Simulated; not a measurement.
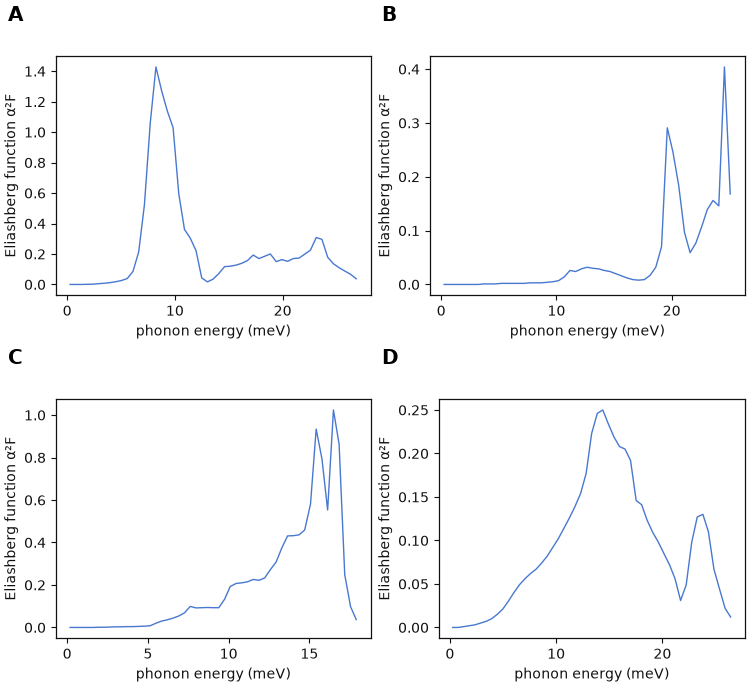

Each panel shows the Eliashberg function α²F against phonon energy for one of these solids: HfRu, Pm-3m (No. 221), 17.1 Å³/atom; Pd, Fm-3m (No. 225), 15.3 Å³/atom; SnAs, Fm-3m (No. 225), 24.4 Å³/atom; ZrRh, Pm-3m (No. 221), 17.9 Å³/atom.

Method: plane-wave density functional theory, PAW datasets, Methfessel-Paxton smearing 0.2 eV: Eliashberg function alpha2F from a displaced supercell, averaged over each step of the axis. Level: PBE, no spin polarisation.

Match the panels to the solids.

A is ZrRh (Eliashberg function α²F from 0.000 to 1.428); B is HfRu (Eliashberg function α²F from 0.000 to 0.404); C is SnAs (Eliashberg function α²F from 0.000 to 1.024); D is Pd (Eliashberg function α²F from 0.000 to 0.250).

For HfRu, limits of the calculation: no spin-orbit coupling, which matters for these elements; not converged in the fine mesh; small supercell, couplings not converged in it.

For Pd, limits of the calculation: not converged in the fine mesh; small supercell, couplings not converged in it.

For SnAs, limits of the calculation: no spin-orbit coupling, which matters for these elements; not converged in the fine mesh; small supercell, couplings not converged in it.

For ZrRh, limits of the calculation: not converged in the fine mesh; small supercell, couplings not converged in it.

Time and hardware: 4 timed runs behind this (PBE phonon) took 82 s to 2.1 min of wall time each, on 8 threads of Intel Xeon 6975P-C (Granite Rapids) or Intel Xeon at 2.5 GHz (Skylake/Cascade Lake). Launch command: `dft run input.yaml --threads 8 --pin off --max-ram 15360MiB --backend cpu --events-out ev --progress --plain --runs-dir out`. The hosts were shared, so the times are rough. The program was a development build.
